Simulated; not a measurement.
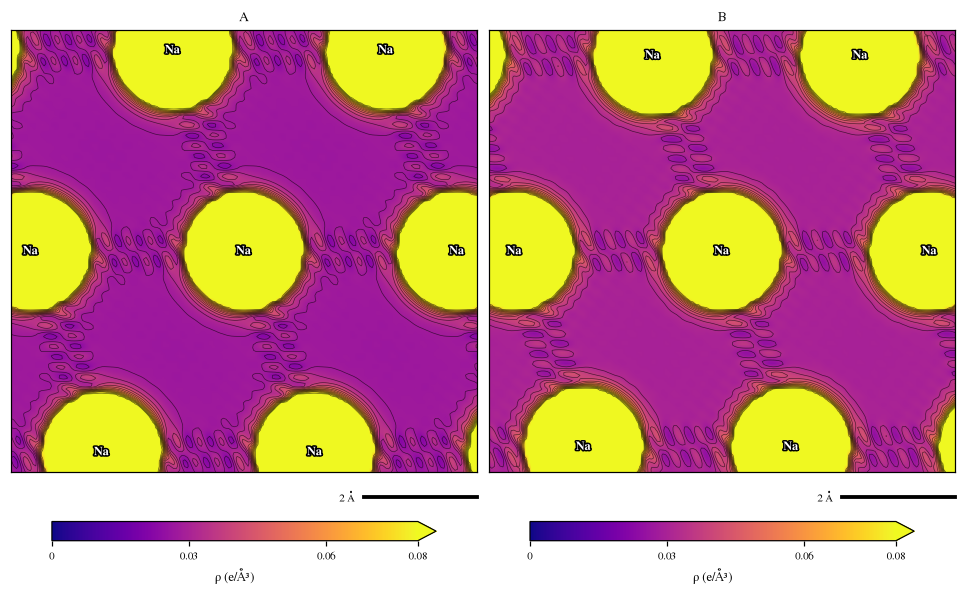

Na. The valence electron density of two cells that differ in size, on the (100) plane of each (indices in the axes of the calculation cell), at one length scale and on one colour scale; one has 37.7 and the other 40.8 Å³ an atom.

Space group Im-3m.

Level of theory: Kohn-Sham DFT of a periodic cell, r2SCAN, built-in PAW.

> Which panel shows the smaller cell, and what does the compression change?

Panel B is the smaller cell, by 8 % in volume. From the larger cell to the smaller, the shortest Na–Na contact goes from 3.76 to 3.66 Å, and the density at its midpoint from 0.03 to 0.03 e/Å³; the pressure goes from −0.5 to 0.0 GPa.

Of two timed runs behind this (r2SCAN single point), the shorter took 1.6 s of wall time and the longer 1.7 s, on 2 threads of AMD EPYC 7R13 (Zen 3). The hosts were shared with other jobs. The program was a development build.
